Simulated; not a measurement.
# Single-point calculation of Ba$_{4}$Sb$_{2}$O

System: Ba$_{4}$Sb$_{2}$O (I4/mmm, 7 atoms in the cell).
Method: DFT, r2SCAN, plane waves, PAW, no spin polarisation.

The structure derives from a Materials Project entry. Figures and captions count atoms from 1; the log counts them from 0 in places.

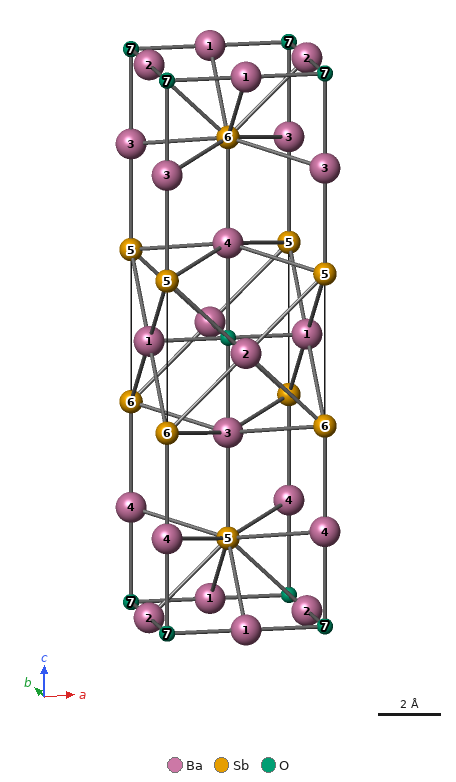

**Figure 1.** The structure (ball-and-stick view of the cell 2 times as large as that of the calculation, set on its symmetry axes, seen slightly off an axis; atoms are numbered from 1 in the order of the input). An atom can appear more than once, as a periodic image.

### Summary

```tsv
quantity	value
outcome	converged
space group (tolerance 0.01 Å)	I4/mmm (139)
electrons treated	76
free energy	−37434.5800 eV
Fermi energy	8.128 eV
gap on the k-point mesh	0.98 eV
pressure	−0.20 GPa
largest force (length of the vector)	0.041 eV/Å
hardware	8 threads of Arm Neoverse V2, 24 GiB of memory available, shared host
wall time	12 s (CPU time 89 s)
peak memory	1.9 GiB
```

### Remarks

Settings chosen away from the usual ones: hamiltonian.xc set to r2scan (from pbe); basis.ecutwfc removed.

### Input
```yaml
crystal:
  lattice:
    - [-2.641061636, 2.641061636, 9.2072058042]
    - [2.641061636, -2.641061636, 9.2072058042]
    - [2.641061636, 2.641061636, -9.2072058042]
  atoms:
    - { symbol: Ba, position: [0.0, 0.5, 0.5] }
    - { symbol: Ba, position: [0.5, 0.0, 0.5] }
    - { symbol: Ba, position: [0.8285915892, 0.8285915892, 0.0] }
    - { symbol: Ba, position: [0.1714084108, 0.1714084108, 0.0] }
    - { symbol: Sb, position: [0.6375760852, 0.6375760852, 0.0] }
    - { symbol: Sb, position: [0.3624239148, 0.3624239148, 0.0] }
    - { symbol: O, position: [0.0, 0.0, 0.0] }
kpoints:
  mp_grid: { grid: [8, 8, 8] }
hamiltonian:
  xc: r2scan
scf:
  occupations: { method: gaussian, width: 0.02 }
output:
  forces: true
  eigenvalues: true
  stress: true
```

Launched with:
```bash
dft run input.yaml --threads 8 --pin off --max-ram 14336MiB --backend cpu --events-out ev --progress --plain --runs-dir out
```

### Log
```
basis.fft_grid_basis auto: the FFT boxes are laid along the combinations [[1, 0, 1], [0, 1, 1], [0, 0, 1]] of the cell's own vectors, 5.282, 5.282 and 9.936 Å long. The dense box has 40×40×75 points. Along the cell's own vectors, as sized, it would have 75×75×75, 3.52 times as many. Of the 16 symmetry operations that the crystal satisfies within crystal.symmetry.tolerance (time reversal apart; of a slab, those that keep its plane) the dense box along the cell's own vectors carries 16, and the one as laid loses 12 of those. basis.fft_grid_basis: typed keeps the cell's own vectors: state it where this run's energies or levels are differenced outside the engine with another run's, or held beside a run that keeps those vectors.
Engine: dft, aarch64-unknown-linux-gnu
Pseudopotentials: kind: paw
Pseudopotential: Ba, paw, valence charge 10, recommended cutoff 500 eV (meta_gga), Ba.paw
Pseudopotential: Sb, paw, valence charge 15, recommended cutoff 500 eV (meta_gga), Sb.paw
Pseudopotential: O, paw, valence charge 6, recommended cutoff 500 eV (meta_gga), O.paw
Functional definition: r2SCAN
  parameter k0 = 0.174
  parameter k1 = 0.065
  parameter a1 = 4.9479
  exchange = r2scan_x(k0 = k0, k1 = k1, a1 = a1)
  correlation = r2scan_c
Crystal: 7 atoms, lattice volume = 256.889 Å³
Basis set: ecut = 500 eV, 6561 PW (Γ), FFT grids on a1+a3, a2+a3, a3, exchange–correlation on 160×160×300 points (64 copies of the dense FFT grid, shifted against one another)
Bands: 46, of which v1, the nominal top of the filled ones, is band 38 counted from 1 (37 counted from 0)
Symmetry: 16 space group operations
Space group: I4/mmm (ITA 139), of the structure as read, at distance tolerance 6.4e-5 Å
k-points: 59 of 512
Non-local potential: Ba, projectors of the file, l = 0: 3, l = 1: 2, l = 2: 2, l = 3: 2
Non-local potential: Sb, projectors of the file, l = 0: 2, l = 1: 2, l = 2: 2, l = 3: 2
Non-local potential: O, projectors of the file, l = 0: 2, l = 1: 2, l = 2: 1
PAW form: soft (Blöchl's): semilocal exchange-correlation on the pseudo side does not see the compensation charge
PAW frozen core: Ba, regenerated for the run's functional (the file was generated under x = pbe(κ = 0.804, μ = 0.2195149727645171), c = pbe(β = 0.06672455060314922))
PAW frozen core: Sb, regenerated for the run's functional (the file was generated under x = pbe(κ = 0.804, μ = 0.2195149727645171), c = pbe(β = 0.06672455060314922))
PAW frozen core: O, regenerated for the run's functional (the file was generated under x = pbe(κ = 0.804, μ = 0.2195149727645171), c = pbe(β = 0.06672455060314922))
PAW one-centre angular grid: Ba, 302 points (default); XC on 160 Gauss nodes
PAW one-centre angular grid: Sb, 590 points (default); XC on 160 Gauss nodes
PAW one-centre angular grid: O, 302 points (default); XC on 160 Gauss nodes
Initial density: superposition of atomic densities (neutral atoms: chi_scale 0, normalization atom), corrected by the library's trained network
Initial wavefunctions: pseudopotential atomic-orbital guess
Functional: x = r2scan, c = r2scan; τ floored in thin density (d = 2e-4 eV/Å³)
SCF iter   1: F=—  HF=-37434.370922 eV  |F-HF|=—  |Δ(HF+E_count)|=         —  Δρ=5.51e-3  dr2=1.49e-1  dr2_τ=5.75e-2  ethr=1.77e-3  ⟨swp⟩=11.9  Hψ=15416  notcnv=0  defer=1
preconditioner: auto → Resta (q_TF=auto, 2.227 Å⁻¹)  ε∞=3.0  [insulator: Δε(μ)=1.063 eV  Ē_g=11.073 eV  σ=0.020 eV  W_gap=1.00  n_scr=50 (ndim 8)  ℏωp=15.7 eV  f_vac=0.009  D(μ)=0.00/eV (n_scr^D=0)  ε∞_Penn≈3.0]
SCF iter   2: F=—  HF=-37434.583827 eV  |F-HF|=—  |Δ(HF+E_count)|=   2.13e-1  Δρ=2.83e-3  dr2=2.41e-2  dr2_τ=2.62e-3  ethr=1.96e-4  ⟨swp⟩=3.0  Hψ=5245  notcnv=0  defer=151
SCF iter   3: F=—  HF=-37434.580370 eV  |F-HF|=—  |Δ(HF+E_count)|=   3.46e-3  Δρ=1.28e-3  dr2=5.01e-3  dr2_τ=8.00e-4  ethr=3.17e-5  ⟨swp⟩=3.1  Hψ=4625  notcnv=0  defer=92
automatic band count: iteration 3 solves 45 bands in place of 46: the levels show a gap, and the empty bands left out lie too high to hold charge; the band table lists the bands solved (type scf.n_extra_bands for more)
SCF iter   4: F=—  HF=-37434.580036 eV  |F-HF|=—  |Δ(HF+E_count)|=   3.34e-4  Δρ=5.79e-4  dr2=5.70e-4  dr2_τ=7.10e-5  ethr=6.60e-6  ⟨swp⟩=2.0  Hψ=4191  notcnv=0  defer=92
SCF iter   5: F=—  HF=-37434.580153 eV  |F-HF|=—  |Δ(HF+E_count)|=   1.17e-4  Δρ=1.61e-4  dr2=8.03e-5  dr2_τ=5.08e-6  ethr=7.50e-7  ⟨swp⟩=2.0  Hψ=3821  notcnv=0  defer=92
SCF iter   6: F=—  HF=-37434.580048 eV  |F-HF|=—  |Δ(HF+E_count)|=   1.05e-4  Δρ=5.59e-5  dr2=9.63e-6  dr2_τ=3.41e-7  ethr=1.06e-7  ⟨swp⟩=3.0  Hψ=4887  notcnv=0  defer=92
SCF iter   7: F=—  HF=-37434.580049 eV  |F-HF|=—  |Δ(HF+E_count)|=   1.29e-6  Δρ=1.03e-5  dr2=3.93e-7  dr2_τ=2.85e-8  ethr=1.27e-8  ⟨swp⟩=2.0  Hψ=3750  notcnv=0  defer=92
SCF iter   8: F=-37434.580049 eV  HF=-37434.580049 eV  |F-HF|=5.96e-8  |Δ(HF+E_count)|=   1.29e-7  Δρ=4.46e-6  dr2=8.08e-8  dr2_τ=4.00e-9  ethr=1.32e-10  ⟨swp⟩=12.7  Hψ=12883  notcnv=0
SCF 1 converged in 8 iterations: F = -37434.580049 eV  dr2 = 8.08e-8
  greatest PAW one-centre occupation: 0.993 electrons in one spin orbital (limit 2), on the Sb atom at site 5 (counted from 0), in its partial waves of l = 2
SCF converged after 8 iterations
Free energy (F): -37434.580049 eV
Harris-Foulkes:  -37434.580049 eV  (|F-HF|=5.96e-8)
Internal energy: -37434.580049 eV  (E = F + TS)
E sigma→0 (E₀):  -37434.580049 eV
Fermi energy:    8.127934 eV
--- Per-component energies (eV) ---
  E_band       = -619.230319
  E_kinetic    = 1264.654556
  E_local      = -5531.017202  (includes V_loc(G=0)·N_el)
  E_nonlocal   = 998.092132
  E_hartree    = 2350.577650
  E_xc         = -958.902414
  E_vxc        = -904.146337  (∫ρ·V_xc dr)
  E_paw        = -30372.991657  (= ΣΔE_a)
  E_vpaw       = -1197.354728  (= ΣTr[D̂ρ^β])
  E_aug_tail   = 0.000993  (compensation charges beyond the density's cutoff)
  E_vtau       = 49.373297  (kinetic-family band-sum trace: ∫τ·v_τ [+ j·A + Jᵃ·Aᵃ] dr)
  E_ewald      = -5186.255903
  E_core_change = 1.261797  (= ΣΔE_core)
  E_smearing   = -0.000000  (= −TS)
  E_closure    = -0.000000  (closes the sum)
  Σ components = -37434.580049   (vs F -37434.580049, Δ=0.00e0)
--- Forces (eV/Å), atoms counted from 1 ---
  atom   1  Ba     0.00000000    -0.00000000    -0.00000000
  atom   2  Ba     0.00000000     0.00000000     0.00000000
  atom   3  Ba    -0.00000000     0.00000000     0.04087414
  atom   4  Ba     0.00000000     0.00000000    -0.04087414
  atom   5  Sb    -0.00000000     0.00000000    -0.00966752
  atom   6  Sb     0.00000000     0.00000000     0.00966752
  atom   7  O      0.00000000    -0.00000000    -0.00000000
  max |Σ_I F_I| component: 3.47e-18 eV/Å
--- Stress (GPa, compression-positive) ---
       -0.205495      -0.000000       0.000000
       -0.000000      -0.205495       0.000000
        0.000000       0.000000      -0.188622
  P = ⅓ Tr σ = -0.1999 GPa (-1.999 kbar)
--- Band table (eV; the first three rows and the last of 59) ---
  k-point 0: bands = ["-21.2483", "-21.2330", "-20.7113", "-20.4530", "-20.1466", "-20.1465", "-20.1413", "-20.1380", "-20.1373", "-20.1373", "-20.1373", "-20.1373", "-20.1372", "-20.1350", "-10.2171", "-6.2291", "-6.1468", "-6.1468", "-6.0610", "-6.0450", "-6.0450", "-5.8885", "-5.8885", "-5.5407", "-5.3493", "-5.0476", "-5.0476", "-0.4862", "-0.0445", "5.0068", "5.7507", "5.9696", "5.9696", "6.9664", "6.9664", "7.3992", "7.5622", "7.5622", "9.0295", "9.1345", "9.3261", "9.6210", "9.6243", "9.6243", "10.0731"]
  k-point 1: bands = ["-21.2464", "-21.2333", "-20.6917", "-20.4711", "-20.1466", "-20.1465", "-20.1413", "-20.1394", "-20.1375", "-20.1373", "-20.1373", "-20.1365", "-20.1357", "-20.1352", "-10.3170", "-6.2338", "-6.1187", "-6.0627", "-6.0616", "-6.0425", "-6.0182", "-5.8860", "-5.8213", "-5.5329", "-5.3635", "-5.1197", "-5.0201", "-0.3751", "-0.0349", "4.9345", "5.6800", "5.7295", "5.9238", "6.6388", "6.9537", "6.9592", "7.2465", "7.3783", "9.0598", "9.4876", "9.6507", "9.6943", "9.8922", "10.0205", "10.6062"]
  k-point 2: bands = ["-21.2421", "-21.2344", "-20.6436", "-20.5143", "-20.1463", "-20.1463", "-20.1410", "-20.1403", "-20.1374", "-20.1373", "-20.1373", "-20.1357", "-20.1352", "-20.1341", "-10.5432", "-6.2159", "-6.1263", "-6.1056", "-6.0176", "-6.0068", "-5.9892", "-5.9487", "-5.5019", "-5.4868", "-5.3966", "-5.1042", "-4.9490", "-0.1638", "-0.0713", "4.7647", "5.0484", "5.1424", "6.3145", "6.3833", "6.4394", "6.7962", "6.9379", "7.0446", "9.2907", "9.7549", "10.1283", "10.1809", "10.8214", "10.9012", "10.9825"]
  k-point 58: bands = ["-21.2450", "-21.2363", "-20.7115", "-20.4530", "-20.1466", "-20.1465", "-20.1413", "-20.1380", "-20.1375", "-20.1375", "-20.1373", "-20.1372", "-20.1372", "-20.1348", "-10.2168", "-6.2484", "-6.1756", "-6.1756", "-5.9906", "-5.9743", "-5.9743", "-5.9299", "-5.9299", "-5.6052", "-5.3493", "-5.0482", "-5.0482", "-0.3513", "-0.1523", "5.0149", "5.9466", "5.9689", "5.9689", "6.8517", "6.8517", "6.9080", "7.6393", "7.6393", "8.6163", "9.1635", "9.1886", "10.1173", "10.4823", "10.4823", "10.6373"]
```

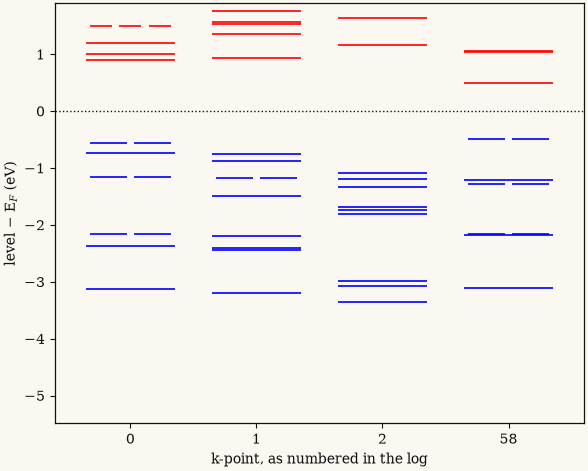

**Figure 2.** Kohn–Sham levels near the Fermi level (dotted) at the few k-points that the log prints; levels within 0.02 eV of each other stand side by side. Among these points the highest filled and lowest empty levels are 0.98 eV apart, which is the gap on the mesh.
